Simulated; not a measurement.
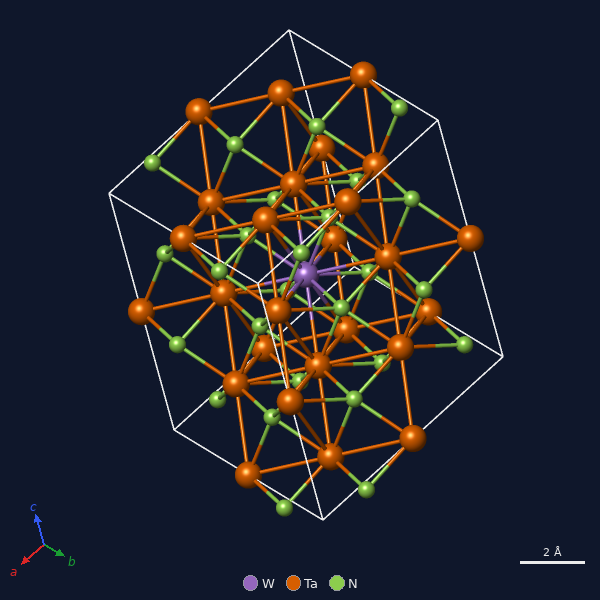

The figure gives a ball-and-stick picture of the atoms, viewed from a general direction. Lines trace the edges of the supercell. The host is TaN, in a cell of 32 sites, and the cell is neutral.

### Identify the point defect.

Tungsten on a tantalum site (a substitutional impurity). It is bonded to eight Ta and six N (about 2.9 Å to Ta, 2.2 Å to N).

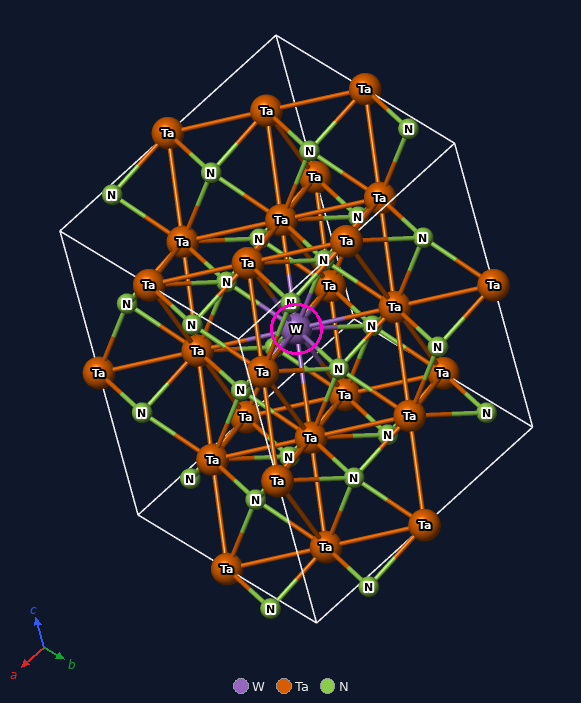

The same cell with a ring at the defect's site.

The atoms were relaxed in the host's cell with DFT PBE, scalar-relativistic, plane waves, PAW.

Cost: the PBE relaxation behind this (32 atoms in its input) took 6.1 min of wall time on 4 threads of Arm Neoverse V1, with a peak memory of 2.3 GiB. The machine was shared with other jobs. The program was a development build.
